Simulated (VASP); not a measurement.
The VASP input:

POSCAR:
```
MnPt3                                   
1.0
    3.8685597822      0.0000000000     -0.0000000000
    0.0000000000      3.8685597822      0.0000000000
    0.0000000000      0.0000000000      3.8685597822
  Mn              Pt            
     1     3
Direct
     0.0000000000000000    0.0000000000000000    0.0000000000000000
     0.0000000000000000    0.5000000000000000    0.5000000000000000
     0.5000000000000000    0.0000000000000000    0.5000000000000000
     0.5000000000000000    0.5000000000000000    0.0000000000000000
```

INCAR.step1:
```
SYSTEM = MnPt3
ALGO = Normal
EDIFF = 1E-7
ENCUT = 350
GGA = PS
ISIF = 2
ISMEAR = 0
ISPIN = 2
LASPH = .TRUE.
LCHARG = .TRUE.
LMAXMIX = 4
LORBIT = 11
LREAL = .FALSE.
LWAVE = .FALSE.
MAGMOM = 3.5 0 0 0
NBANDS = 34
NELM = 150
PREC = Accurate
SIGMA = 0.1
```

KPOINTS.step1:
```
k-points
0
G
  12 12 12
  0 0 0
```

INCAR.step2:
```
SYSTEM = MnPt3
ALGO = Normal
EDIFF = 1E-7
ENCUT = 350
GGA = PS
ICHARG = 11
ISIF = 2
ISMEAR = 0
ISPIN = 2
LASPH = .TRUE.
LCHARG = .FALSE.
LMAXMIX = 4
LORBIT = 11
LREAL = .FALSE.
LWAVE = .FALSE.
MAGMOM = 3.5 0 0 0
NBANDS = 34
NELM = 150
PREC = Accurate
SIGMA = 0.05
```

KPOINTS.step2:
```
path GXMGRX,MR
10
line-mode
reciprocal
 0.0000000000  0.0000000000  0.0000000000  G
 0.0000000000  0.5000000000  0.0000000000  X

 0.0000000000  0.5000000000  0.0000000000  X
 0.5000000000  0.5000000000  0.0000000000  M

 0.5000000000  0.5000000000  0.0000000000  M
 0.0000000000  0.0000000000  0.0000000000  G

 0.0000000000  0.0000000000  0.0000000000  G
 0.5000000000  0.5000000000  0.5000000000  R

 0.5000000000  0.5000000000  0.5000000000  R
 0.0000000000  0.5000000000  0.0000000000  X

 0.5000000000  0.5000000000  0.0000000000  M
 0.5000000000  0.5000000000  0.5000000000  R
```

System: MnPt3, space group Pm-3m, 4 atoms in the cell.

Method: PBEsol, VASP PAW PBE potentials, release 64 (Mn_pv, Pt), collinear spin, ferromagnetic start, no spin-orbit coupling, 12×12×12 k mesh, 350 eV cutoff, Gaussian smearing of 0.1 eV (VASP).

What does the calculation give for the electronic structure? The path is Γ–X–M–Γ–R–X|M–R.

A metal: bands cross the Fermi level along this path. At R the nearest levels lie 0.35 eV below and 0.13 eV above the Fermi level. The density of states at the Fermi level is about 3.3 per eV and cell (mean within 0.25 eV), or 0.82 per atom. At the Fermi level spin up gives about 2.3 and spin down about 1 states per eV, a polarisation (up − down)/(up + down) of about 0.4.

The run ends ferromagnetic, with 4.18 μB a cell. The PAW data sets were made with another functional. Spin-orbit coupling is left out, which matters for Pt. The magnetic state is the one that this start led to; another may lie lower. The cell was derived from a database entry in an earlier step, so it needn't be the measured one. Bands are joined in order of energy, so crossings between the computed points show as kinks or gaps.

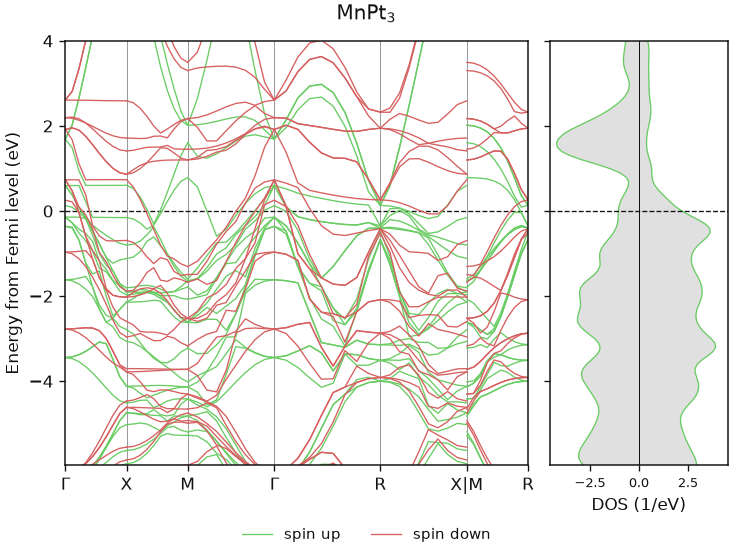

Band structure and density of states. Energies are counted from the Fermi level. Spin-down states are drawn negative. The DOS curve is built from the levels of the k mesh with Gaussians 0.55 eV wide, which also blur the band edges; ripples of that width can come from the mesh.

The PBEsol band structure behind this (4 atoms in its input) took 78 s of wall time on one MPI rank of Intel Xeon 6975P-C (Granite Rapids). The command was `mpirun -np 1 vasp_std > vasp.out`. The host was shared with other jobs.
